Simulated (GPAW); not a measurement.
Input file:

```
from ase.dft.bandgap import bandgap
from ase.io import read, write
from ase.units import Bohr, GPa
from gpaw import GPAW, PW
from gpaw.elf import elf_from_dft_calculation

atoms = read('HgS.xyz')

calc = GPAW(mode=PW(600),
            xc='PBE',
            kpts={'size': (8, 8, 8), 'gamma': True},
            occupations={'name': 'methfessel-paxton', 'order': 0, 'width': 0.020999999999999998},
            nbands=18,
            convergence={'density': 1e-05, 'energy': 1e-05},
            maxiter=150,
            txt='gpaw.txt')
atoms.calc = calc
energy = atoms.get_potential_energy()
forces = atoms.get_forces()
stress = atoms.get_stress()
calc.write('gs.gpw')
write('result.traj', atoms)
print(f'Energy: {energy:.6f} eV')
print('Forces (eV/A):')
print(forces.round(4))
print('Stress (GPa):', (stress / GPa).round(3))
print('Fermi level:', round(calc.get_fermi_level(), 4), 'eV')
print(f'Gap: {bandgap(calc)[0]:.4f} eV, direct: {bandgap(calc, direct=True)[0]:.4f} eV')

# fields on the real-space grid
write('density.cube', atoms, data=calc.get_pseudo_density() * Bohr**3)
write('potential.cube', atoms, data=calc.get_electrostatic_potential())
write('elf.cube', atoms, data=elf_from_dft_calculation(calc).data)
```

Command:

```sh
OMP_NUM_THREADS=1 python run.py
```

Below, planes, directions and counts refer to the conventional cell (a = 5.85 Å, b = 5.85 Å, c = 5.85 Å, α = 90.00°, β = 90.00°, γ = 90.00°).

Space group F-43m; computed pressure about 5 GPa in this cell.

All numbers below come from Kohn-Sham DFT of a periodic cell, PBE, GPAW PAW data sets (gpaw-data 1.2.1) (GPAW 26.7.0).

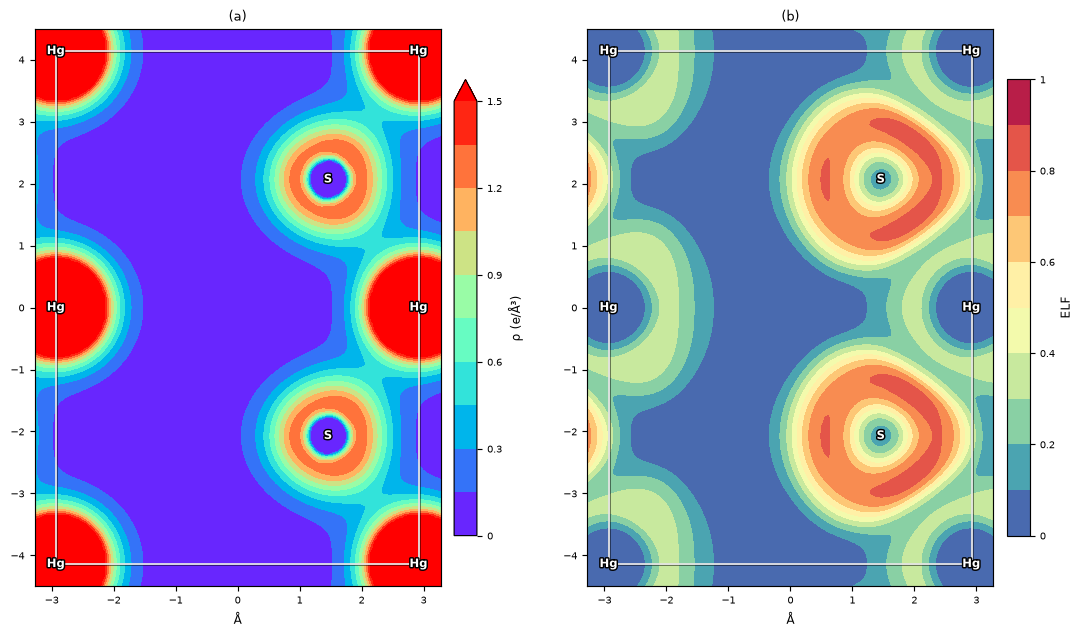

HgS. (a) valence electron density; (b) electron localisation function on the (110) plane of the conventional cell.

The density is the valence pseudo-density of a PAW calculation; it isn't the true density close to the nuclei.

Interpret the plot.

- Atoms in the plane: Hg and S.
- Hg–S (2.53 Å): ρ at the midpoint is about 0.47 e/Å³; the ELF peaks at about 0.85 in the valence shell of S, 0.9 Å from its nucleus, and drops to about 0.25 between the two atoms.
- Between the atoms the lowest density in this plane is 0.01 e/Å³.

Timing: the PBE single point behind this (2 atoms in its input) took 19 s on one thread of Arm Neoverse V1. The host was shared with other jobs.
